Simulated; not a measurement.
Li₈Nb₈NO₂₃ (cell charge +1, with a compensating background) (cell with a defect)

Input

```
crystal:
  lattice:
    - [-5.2454048441, -3.0284358988, 4.8170482717]
    - [5.2454048441, -3.0284358988, 4.8170482717]
    - [0.0, 6.0568717976, 4.8170482717]
  atoms:
    - { symbol: Li, position: [0.6395795288, 0.6439989119, 0.6441467324] }
    - { symbol: Li, position: [0.1444582807, 0.1446356026, 0.639261696] }
    - { symbol: Li, position: [0.1443369867, 0.64373522, 0.1390437055] }
    - { symbol: Li, position: [0.6441434574, 0.1326236661, 0.1540670165] }
    - { symbol: Li, position: [0.3467392286, 0.3533050363, 0.3540458491] }
    - { symbol: Li, position: [0.8658278018, 0.8550746957, 0.3616554279] }
    - { symbol: Li, position: [0.8559209326, 0.3523717604, 0.8619550466] }
    - { symbol: Li, position: [0.3542948484, 0.8608898432, 0.8592377245] }
    - { symbol: Nb, position: [0.8586563343, 0.859067949, 0.8529263391] }
    - { symbol: Nb, position: [0.3567192535, 0.3524049974, 0.8570236187] }
    - { symbol: Nb, position: [0.3525720224, 0.8553904027, 0.3553749888] }
    - { symbol: Nb, position: [0.8562258904, 0.3652208563, 0.3534108887] }
    - { symbol: Nb, position: [0.1404706308, 0.1453758733, 0.1459269886] }
    - { symbol: Nb, position: [0.6438450095, 0.6527198786, 0.1410467509] }
    - { symbol: Nb, position: [0.6450676163, 0.1428785369, 0.6408061234] }
    - { symbol: Nb, position: [0.1456784464, 0.6415541857, 0.6457927653] }
    - { symbol: "N", position: [0.6138464648, 0.4107853126, 0.2426148974] }
    - { symbol: O, position: [0.1106768038, 0.9154054608, 0.2410240026] }
    - { symbol: O, position: [0.1106622266, 0.4135379753, 0.7395088383] }
    - { symbol: O, position: [0.6138344027, 0.9150157792, 0.7422572541] }
    - { symbol: O, position: [0.2390011977, 0.6116202105, 0.4155416249] }
    - { symbol: O, position: [0.7480735479, 0.1035746339, 0.4197675918] }
    - { symbol: O, position: [0.7416812432, 0.6114102461, 0.9168332284] }
    - { symbol: O, position: [0.2404290332, 0.1125768547, 0.9167040616] }
    - { symbol: O, position: [0.4152261376, 0.2380516475, 0.6116545647] }
    - { symbol: O, position: [0.9162891524, 0.7414034795, 0.6140648104] }
    - { symbol: O, position: [0.9123586261, 0.2442029692, 0.1104724191] }
    - { symbol: O, position: [0.4136104551, 0.745233825, 0.1088291962] }
    - { symbol: O, position: [0.3868377616, 0.5824578668, 0.7587039115] }
    - { symbol: O, position: [0.8896845089, 0.087679434, 0.7587292082] }
    - { symbol: O, position: [0.8939105576, 0.591777992, 0.2601922866] }
    - { symbol: O, position: [0.3875864452, 0.0825617306, 0.2584397928] }
    - { symbol: O, position: [0.7528666513, 0.3916718408, 0.5803963796] }
    - { symbol: O, position: [0.2593388103, 0.8881547566, 0.584429524] }
    - { symbol: O, position: [0.2569177098, 0.3881677372, 0.0838291838] }
    - { symbol: O, position: [0.7618312417, 0.8916574617, 0.0826531764] }
    - { symbol: O, position: [0.582130268, 0.7544546307, 0.3872924809] }
    - { symbol: O, position: [0.087184264, 0.2571997514, 0.3838326217] }
    - { symbol: O, position: [0.0860483152, 0.7598854311, 0.8879841776] }
    - { symbol: O, position: [0.5854379066, 0.2602655565, 0.8885231055] }
  host:
    lattice:
      - [2.6227024221, 1.5142179494, 4.8170482717]
      - [-2.6227024221, 1.5142179494, 4.8170482717]
      - [0.0, -3.0284358988, 4.8170482717]
    atoms:
      - { symbol: Li, position: [0.6428904833, 0.6428904833, 0.6428904833] }
      - { symbol: Li, position: [0.3571095167, 0.3571095167, 0.3571095167] }
      - { symbol: Nb, position: [0.8557844099, 0.8557844099, 0.8557844099] }
      - { symbol: Nb, position: [0.1442155901, 0.1442155901, 0.1442155901] }
      - { symbol: O, position: [0.0440767712, 0.4374448816, 0.7867164489] }
      - { symbol: O, position: [0.7867164489, 0.0440767712, 0.4374448816] }
      - { symbol: O, position: [0.4374448816, 0.7867164489, 0.0440767712] }
      - { symbol: O, position: [0.9559232288, 0.5625551184, 0.2132835511] }
      - { symbol: O, position: [0.2132835511, 0.9559232288, 0.5625551184] }
      - { symbol: O, position: [0.5625551184, 0.2132835511, 0.9559232288] }
total_charge: 1
basis:
  ecutwfc: 420
  xc_grid: 2
kpoints:
  mp_grid: { grid: [2, 2, 2], shift: [0.5, 0.5, 0.5] }
hamiltonian:
  xc: pbe
scf:
  occupations: { method: gaussian, width: 0.01 }
output:
  forces: true
  stress: false
  eigenvalues: true
  charged_corrections:
    defect_position: [0.61208067, 0.41539661, 0.24076083]
    epsilon: [[31.6846, 0.0, 0.0], [0.0, 31.6846, 0.0], [0.0, 0.0, 12.9625]]
  write_density: true
  write_potential: true
  elf: true
  volumetric_format: npy
relax:
  adjacent_minimum: "off"
  f_tol: 0.025
  max_steps: 45
```

Run with:

```sh
dft run input.yaml --threads 4 --pin off --max-ram 10240MiB --backend cpu --events-out ev --progress --plain --runs-dir out
```

The fields are those of the run's last geometry, not of the input's.

Computed with an electronic-structure code, DFT PBE, scalar-relativistic, plane waves, PAW.

In a PAW calculation such maps are meaningful between the atoms, not at the nuclei.

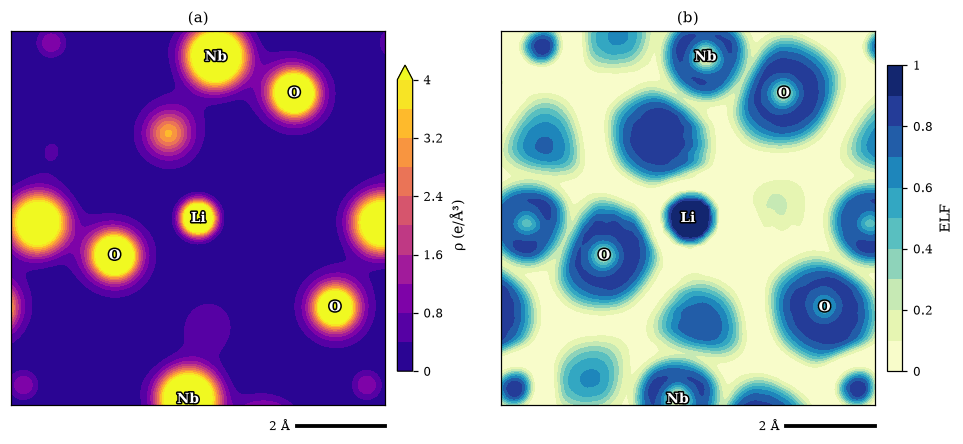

Figure 1. (a) valence pseudo-density; (b) electron localisation function on the (100) plane of the calculation cell.

Q: Read the bonding off the picture.

A: The plane passes through Li, Nb and O nuclei.
Atoms just off the plane (Li, 0.5 Å away, Nb, 0.3 Å away and O, 0.5 Å away) can leave unmarked features too.
Nb–O (1.95 Å): ρ at the midpoint is about 1 e/Å³; the ELF peaks at about 0.80 in the valence shell of O, 0.6 Å from its nucleus, and drops to about 0.25 between the two atoms (no shared electron pair shows on this line).
Between the atoms the lowest density in this plane is 0.02 e/Å³.
The features right at Li and Nb lie inside the PAW spheres, where the map follows smoothed inner orbitals and isn't to be read closely.

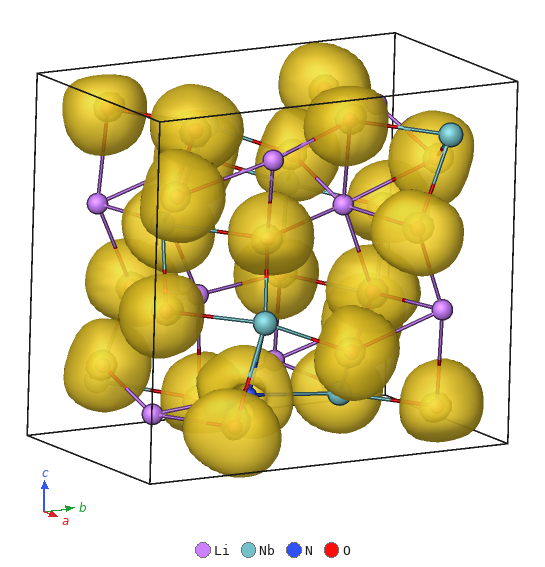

Figure 2. Isosurface of the ELF at 0.65 (yellow), seen slightly off an axis. Core shells and regions of very low density are left out. Sticks mark near contacts.

Q: Where are the electrons localised?

A: At this value the surface marks out one region on O in which the atom's valence shell and bonds are merged, one region wrapped around N (its valence shell) and 22 regions wrapped around O (the valence shell of each), counted in one cell of 40 atoms. Regions shared between cells count once. Along the contacts the grid gives the following. N–O (1.47 Å): the ELF peaks at about 0.75 between the atoms. Nb–O (1.85 Å): the ELF peaks at about 0.80 in the valence shell of O, 0.6 Å from its nucleus, and drops to about 0.30 between the two atoms.

Q: Does the calculation make it a metal, or give it a gap?

A: It is gapped, with a Kohn–Sham gap of 2.3 eV on the k-point mesh (the band edges may lie off the mesh, which would make the gap smaller).

Time and hardware: the PBE relaxation behind this (40 atoms in its input) took 2.4 min of wall time on 4 threads of Intel Xeon 6975P-C (Granite Rapids), with a peak memory of 1.9 GiB. The machine was shared with other jobs. The program was a development build.
